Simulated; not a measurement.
**AlCu₃: geometry relaxation (part 2 of 2)**

Continued. System: AlCu₃ (P6₃/mmc, 8 atoms in the cell). Method: DFT r2SCAN, scalar-relativistic, plane waves, PAW, no spin polarisation; cutoff 500 eV, 12×12×8 k-mesh, Gaussian smearing of 0.1 eV. The structure derives from a Materials Project entry.

Geometry of the input (Å; fractional positions):
```
5.1379  0.0000  0.0000
-2.5690  4.4496  0.0000
0.0000  0.0000  4.2061
Al 0.6667  0.3333  0.2500
Al 0.3333  0.6667  0.7500
Cu 0.3311  0.1655  0.7500
Cu 0.8345  0.1655  0.7500
Cu 0.8345  0.6689  0.7500
Cu 0.6689  0.8345  0.2500
Cu 0.1655  0.8345  0.2500
Cu 0.1655  0.3311  0.2500
```

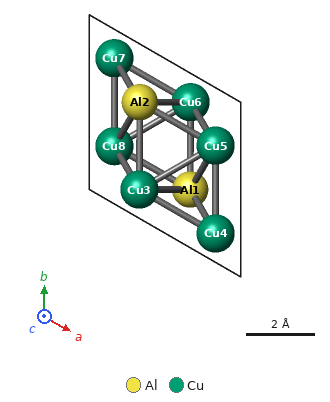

Fig. 1: The geometry at step 2 of the log (ball-and-stick view of the cell of the calculation, along the c axis; atoms are numbered from 1 in the order of the input).

### Output, continued
```
SCF iter   1: F=—  HF=-40869.839418 eV  |F-HF|=—  |Δ(HF+E_count)|=         —  Δρ=9.62e-5  dr2=2.16e-7  dr2_τ=6.58e-8  ethr=2.28e-8  ⟨swp⟩=3.1  Hψ=41016  notcnv=0
preconditioner: auto → Kerker (q_TF=auto, 2.830 Å⁻¹)  [metal: Δε(μ)=0.005 eV  Ē_g=9.278 eV  σ=0.100 eV  W_gap=0.03  n_scr=32 (ndim 8)  ℏωp=32.1 eV  f_vac=0.003  D(μ)=3.00/eV (n_scr^D=20)]
SCF iter   2: F=—  HF=-40869.839441 eV  |F-HF|=—  |Δ(HF+E_count)|=   2.33e-5  Δρ=4.96e-5  dr2=1.05e-7  dr2_τ=4.29e-7  ethr=1.80e-10  ⟨swp⟩=2.0  Hψ=12369  notcnv=0
SCF iter   3: F=—  HF=-40869.839450 eV  |F-HF|=—  |Δ(HF+E_count)|=   9.27e-6  Δρ=1.39e-5  dr2=9.37e-8  dr2_τ=1.56e-9  ethr=8.78e-11  ⟨swp⟩=2.0  Hψ=10283  notcnv=0
SCF iter   4: F=—  HF=-40869.839450 eV  |F-HF|=—  |Δ(HF+E_count)|=   4.80e-8  Δρ=2.99e-6  dr2=2.56e-9  dr2_τ=1.24e-9  ethr=7.81e-11  ⟨swp⟩=2.0  Hψ=9984  notcnv=0
SCF iter   5: F=—  HF=-40869.839450 eV  |F-HF|=—  |Δ(HF+E_count)|=   2.53e-8  Δρ=1.41e-6  dr2=1.01e-9  dr2_τ=7.41e-11  ethr=2.13e-12  ⟨swp⟩=2.0  Hψ=10273  notcnv=0
SCF iter   6: F=-40869.839450 eV  HF=-40869.839450 eV  |F-HF|=3.64e-11  |Δ(HF+E_count)|=   1.26e-9  Δρ=2.76e-7  dr2=6.50e-11  dr2_τ=3.82e-12  ethr=1.00e-12  ⟨swp⟩=4.0  Hψ=30177  notcnv=0
SCF 4 converged in 6 iterations: F = -40869.839450 eV  dr2 = 6.50e-11
  greatest PAW one-centre occupation: 1.000 electrons in one spin orbital (limit 2), on the Cu atom at site 6 (counted from 0), in its partial waves of l = 0
relax step   4: F+E_penalty+E_count = -40869.83945022 eV  Δ(F+E_penalty+E_count) = -1.056e-4 eV  max|allowed force component| = 2.218e-4 eV/Å  Δτ_max = 0.0000 Å  P = +0.034 GPa  Ω = 96.404 Å³  stress off target by 3.47e-2 GPa  SCF on the basis re-selected at this cell (its energy is not comparable with the rows above)  (6 SCF iters)
basis re-selected at this cell: Δ(F+E_penalty+E_count) = -1.056e-4 eV, ΔP = +0.002 GPa vs the last step (what re-selecting the basis moved, of the pressure what is left beyond the Pulay correction that the steps carried, after the strain that the cell walked since its last selection, with what the two solves' SCF thresholds leave and, on support functions, any second-order correction that the steps lacked; it is no measure of the basis error at this ecutwfc). This SCF's stress stands 3.47e-2 GPa from its target on what of the cell is left free (relax.cell.stress_tol is 5.00e-2 GPa) and its largest allowed force component is 2.22e-4 eV/Å (relax.f_tol is 5.00e-3 eV/Å): within both
SCF converged after 6 iterations
Free energy (F): -40869.839450 eV
Harris-Foulkes:  -40869.839450 eV  (|F-HF|=3.64e-11)
Internal energy: -40869.824472 eV  (E = F + TS)
E sigma→0 (E₀):  -40869.831961 eV
Entropy (-TS):   -0.014978 eV (-1.872 meV/atom)
Fermi energy:    15.283246 eV
--- Per-component energies (eV) ---
  E_band       = -2470.797327
  E_kinetic    = 1848.492128
  E_local      = -28066.073058  (includes V_loc(G=0)·N_el)
  E_nonlocal   = 2379.943551
  E_hartree    = 12531.941418
  E_xc         = -580.642907
  E_vxc        = -818.471101  (∫ρ·V_xc dr)
  E_paw        = -11005.657684  (= ΣΔE_a)
  E_vpaw       = -2936.360274  (= ΣTr[D̂ρ^β])
  E_aug_tail   = 0.000839  (compensation charges beyond the density's cutoff)
  E_vtau       = 57.787697  (kinetic-family band-sum trace: ∫τ·v_τ [+ j·A + Jᵃ·Aᵃ] dr)
  E_ewald      = -17975.901894
  E_core_change = -1.926864  (= ΣΔE_core)
  E_smearing   = -0.014978  (= −TS)
  E_closure    = -0.000000  (closes the sum)
  Σ components = -40869.839450   (vs F -40869.839450, Δ=0.00e0)
--- Forces (eV/Å), atoms counted from 1 ---
  atom   1  Al     0.00000000    -0.00000000     0.00000000
  atom   2  Al    -0.00000000     0.00000000     0.00000000
  atom   3  Cu    -0.00019205    -0.00011088    -0.00000000
  atom   4  Cu     0.00019205    -0.00011088    -0.00000000
  atom   5  Cu    -0.00000000     0.00022176     0.00000000
  atom   6  Cu     0.00019205     0.00011088     0.00000000
  atom   7  Cu    -0.00019205     0.00011088     0.00000000
  atom   8  Cu     0.00000000    -0.00022176     0.00000000
  max |Σ_I F_I| component: 1.50e-17 eV/Å
--- Stress (GPa, compression-positive) ---
        0.034722       0.000000      -0.000000
       -0.000000       0.034722       0.000000
       -0.000000       0.000000       0.033596
  P = ⅓ Tr σ = 0.0343 GPa (0.343 kbar)
--- Band table (eV; the first three rows and the last of 95) ---
  k-point 0: bands = ["-101.7660", "-101.7576", "-101.7576", "-101.7571", "-101.7532", "-101.7532", "-57.6188", "-57.6186", "-57.6186", "-57.6089", "-57.6089", "-57.5974", "-57.5936", "-57.5936", "-57.5865", "-57.5724", "-57.5713", "-57.5584", "-57.5584", "-57.5472", "-57.5163", "-57.5163", "-57.5129", "-57.5129", "4.0658", "8.7521", "9.9403", "9.9403", "10.0657", "10.0977", "10.1773", "10.4433", "10.4433", "10.7733", "10.7733", "10.7954", "10.7954", "11.4289", "11.4908", "11.5075", "11.6020", "11.6020", "11.7664", "11.7664", "12.1964", "12.1964", "12.2792", "12.2792", "12.4485", "12.4485", "12.4734", "12.4734", "12.5713", "12.9597", "12.9814", "13.0575", "13.4109", "13.8829", "13.8829", "14.5156", "15.2254", "15.2254", "17.0490", "20.2670", "21.3369", "21.3369", "21.3678", "21.3678", "22.5841", "22.6450", "22.6450", "23.9053"]
  k-point 1: bands = ["-101.7657", "-101.7574", "-101.7574", "-101.7574", "-101.7534", "-101.7534", "-57.6208", "-57.6208", "-57.6168", "-57.6107", "-57.6107", "-57.5965", "-57.5897", "-57.5897", "-57.5868", "-57.5734", "-57.5713", "-57.5583", "-57.5583", "-57.5491", "-57.5162", "-57.5162", "-57.5130", "-57.5130", "4.2096", "8.6590", "9.9008", "9.9785", "9.9785", "10.0966", "10.2188", "10.4375", "10.4375", "10.7281", "10.7281", "10.8469", "10.8469", "11.1599", "11.5384", "11.7648", "11.7648", "11.7972", "11.7972", "11.8468", "12.0821", "12.1803", "12.1803", "12.2228", "12.2228", "12.4734", "12.4734", "12.5086", "12.5086", "12.8973", "12.9797", "13.0544", "13.4467", "13.8019", "13.8019", "14.5745", "15.1701", "15.1701", "17.9606", "19.7159", "20.1958", "20.1958", "20.4936", "20.4936", "21.5469", "23.9774", "23.9774", "24.7350"]
  k-point 2: bands = ["-101.7647", "-101.7584", "-101.7570", "-101.7570", "-101.7538", "-101.7538", "-57.6241", "-57.6241", "-57.6152", "-57.6152", "-57.6111", "-57.5938", "-57.5877", "-57.5815", "-57.5815", "-57.5761", "-57.5709", "-57.5587", "-57.5587", "-57.5543", "-57.5159", "-57.5159", "-57.5134", "-57.5134", "4.6364", "8.2327", "9.5281", "9.8861", "10.0622", "10.0622", "10.3763", "10.3763", "10.5245", "10.7485", "10.7485", "10.9815", "10.9815", "11.0161", "11.5174", "11.6771", "11.7990", "11.7990", "12.0613", "12.1145", "12.1145", "12.1365", "12.1365", "12.2131", "12.2131", "12.4811", "12.4811", "12.6663", "12.6663", "12.7129", "12.9880", "13.0457", "13.5532", "13.5532", "13.6354", "14.6040", "14.9683", "14.9683", "18.8270", "18.9316", "18.9316", "19.2509", "19.2509", "19.8410", "20.2833", "25.7123", "25.7123", "26.4513"]
  k-point 94: bands = ["-101.7588", "-101.7588", "-101.7582", "-101.7582", "-101.7554", "-101.7554", "-57.6216", "-57.6216", "-57.6136", "-57.6136", "-57.5983", "-57.5983", "-57.5851", "-57.5851", "-57.5686", "-57.5686", "-57.5631", "-57.5631", "-57.5443", "-57.5443", "-57.5437", "-57.5437", "-57.5175", "-57.5175", "8.0250", "8.0250", "8.4448", "8.4448", "9.1638", "9.1638", "10.5930", "10.5930", "10.9457", "10.9457", "10.9996", "10.9996", "11.0532", "11.0532", "11.1836", "11.1836", "11.5196", "11.5196", "11.7607", "11.7607", "11.8049", "11.8049", "12.1152", "12.1152", "12.1743", "12.1743", "12.4995", "12.4995", "12.6004", "12.6004", "12.7903", "12.7903", "12.8730", "12.8730", "13.1119", "13.1119", "17.2003", "17.2003", "18.5764", "18.5764", "20.1505", "20.1505", "24.4835", "24.4835", "24.8984", "24.8984", "25.4703", "25.4703"]
--- Relaxed structure (3 steps of the walk, 3 accepted, 1 SCFs on fresh bases) ---
  F+E_penalty+E_count = -40869.83945022 eV   max|allowed force component| = 2.218e-4 eV/Å   (the final SCF, on the basis selected at the relaxed cell)
  cell:  # Å, volume = 96.4038 Å³
    - [5.155142086442014, 0.0, 0.0]
    - [-2.577571043221007, 4.4644840069770995, 0.0]
    - [0.0, 0.0, 4.188727308421468]
  atoms:
    - { symbol: Al, position: [0.6666666666666665, 0.3333333333333333, 0.25] }
    - { symbol: Al, position: [0.3333333333333333, 0.6666666666666666, 0.7500000000000001] }
    - { symbol: Cu, position: [0.3309267938620908, 0.16546339693104536, 0.7500000000000001] }
    - { symbol: Cu, position: [0.8345366030689545, 0.16546339693104536, 0.7500000000000001] }
    - { symbol: Cu, position: [0.8345366030689545, 0.6690732061379093, 0.7500000000000001] }
    - { symbol: Cu, position: [0.6690732061379093, 0.8345366030689547, 0.25] }
    - { symbol: Cu, position: [0.16546339693104545, 0.8345366030689547, 0.25] }
    - { symbol: Cu, position: [0.16546339693104534, 0.3309267938620908, 0.25] }
```

### Trajectory as extended XYZ (Å, eV, eV/Å), 4 frames, from step=1 to step=4
```
8
Lattice="5.1379 0.0000 0.0000 -2.5690 4.4496 0.0000 0.0000 0.0000 4.2061" Properties=species:S:1:pos:R:3:forces:R:3 step=1 energy=-40869.83691 pressure_GPa=0.43
Al    2.5690    1.4832    1.0515    0.0000   0.0000   0.0000
Al    0.0000    2.9664    3.1546    0.0000   0.0000   0.0000
Cu    1.2757    0.7365    3.1546   -0.0026  -0.0015   0.0000
Cu    3.8622    0.7365    3.1546    0.0026  -0.0015   0.0000
Cu    2.5690    2.9765    3.1546    0.0000   0.0031   0.0000
Cu    1.2932    3.7130    1.0515    0.0026   0.0015   0.0000
Cu   -1.2932    3.7130    1.0515   -0.0026   0.0015   0.0000
Cu    0.0000    1.4731    1.0515    0.0000  -0.0031   0.0000
8
Lattice="5.1463 0.0000 0.0000 -2.5732 4.4569 0.0000 0.0000 0.0000 4.1992" Properties=species:S:1:pos:R:3:forces:R:3 step=2 energy=-40869.83864 pressure_GPa=0.17
Al    2.5732    1.4856    1.0498    0.0000   0.0000   0.0000
Al    0.0000    2.9712    3.1494    0.0000   0.0000   0.0000
Cu    1.2776    0.7376    3.1494   -0.0021  -0.0012   0.0000
Cu    3.8687    0.7376    3.1494    0.0021  -0.0012   0.0000
Cu    2.5732    2.9816    3.1494    0.0000   0.0024   0.0000
Cu    1.2955    3.7192    1.0498    0.0021   0.0012   0.0000
Cu   -1.2955    3.7192    1.0498   -0.0021   0.0012   0.0000
Cu    0.0000    1.4753    1.0498    0.0000  -0.0024   0.0000
8
Lattice="5.1551 0.0000 0.0000 -2.5776 4.4645 0.0000 0.0000 0.0000 4.1887" Properties=species:S:1:pos:R:3:forces:R:3 step=3 energy=-40869.83935 pressure_GPa=0.03
Al    2.5776    1.4882    1.0472    0.0000   0.0000   0.0000
Al    0.0000    2.9763    3.1415    0.0000   0.0000   0.0000
Cu    1.2795    0.7387    3.1415   -0.0002  -0.0001   0.0000
Cu    3.8757    0.7387    3.1415    0.0002  -0.0001   0.0000
Cu    2.5776    2.9871    3.1415    0.0000   0.0002   0.0000
Cu    1.2981    3.7258    1.0472    0.0002   0.0001   0.0000
Cu   -1.2981    3.7258    1.0472   -0.0002   0.0001   0.0000
Cu    0.0000    1.4774    1.0472    0.0000  -0.0002   0.0000
8
Lattice="5.1551 0.0000 0.0000 -2.5776 4.4645 0.0000 0.0000 0.0000 4.1887" Properties=species:S:1:pos:R:3:forces:R:3 step=4 energy=-40869.83945 pressure_GPa=0.03
Al    2.5776    1.4882    1.0472    0.0000   0.0000   0.0000
Al    0.0000    2.9763    3.1415    0.0000   0.0000   0.0000
Cu    1.2795    0.7387    3.1415   -0.0002  -0.0001   0.0000
Cu    3.8757    0.7387    3.1415    0.0002  -0.0001   0.0000
Cu    2.5776    2.9871    3.1415    0.0000   0.0002   0.0000
Cu    1.2981    3.7258    1.0472    0.0002   0.0001   0.0000
Cu   -1.2981    3.7258    1.0472   -0.0002   0.0001   0.0000
Cu    0.0000    1.4774    1.0472    0.0000  -0.0002   0.0000
```

### Key numbers

| quantity | value |
| --- | --- |
| outcome | converged |
| space group (tolerance 0.01 Å) | P6₃/mmc (194) |
| electrons treated | 120 |
| free energy | −40869.8395 eV |
| Fermi energy | 15.283 eV |
| gap on the k-point mesh | none (metallic) |
| pressure | 0.03 GPa |
| final volume | 96.40 Å³ |
| largest force (length of the vector) at the end | under 0.001 eV/Å |
| final cell | a = 5.155 Å, b = 5.155 Å, c = 4.189 Å, α = 90.00°, β = 90.00°, γ = 120.00° |
| hardware | 2 threads of Oxide Virtual Turin-like (Zen 5), 32 GiB of memory available, shared host |
| wall time | 2 min (CPU time 3.8 min) |
| peak memory | 1 GiB |
